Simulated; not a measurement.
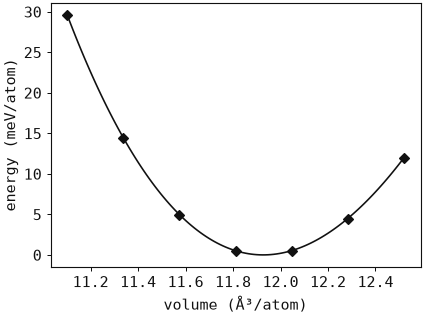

The picture above shows the energy against volume for Cu, space group Fm-3m (No. 225).

Cell as given: a = 2.556 Å, b = 2.556 Å, c = 2.556 Å, α = 60.00°, β = 60.00°, γ = 60.00°; 1 atom.

Calculation: plane-wave DFT, no spin polarisation; energies at scaled volumes of the given cell, shape and fractions fixed, counted from the fit's minimum, third-order Birch-Murnaghan fit. Level: PBE.

k mesh 13×13×13; occupations Fermi–Dirac; smearing width 0.05 eV; potentials PseudoDojo stringent; wave cutoff 1415 eV; density cutoff 5660 eV.

Tabulate the plotted points.

```csv
volume (Å³/atom),energy (meV/atom)
11.10,29.61
11.34,14.46
11.57,4.98
11.81,0.52
12.05,0.52
12.28,4.47
12.52,11.93
```

The PBE equation of state behind this took 14 s on 2 threads of Intel Xeon Platinum 8259CL (Skylake/Cascade Lake). The host was shared, and the program was a development build.
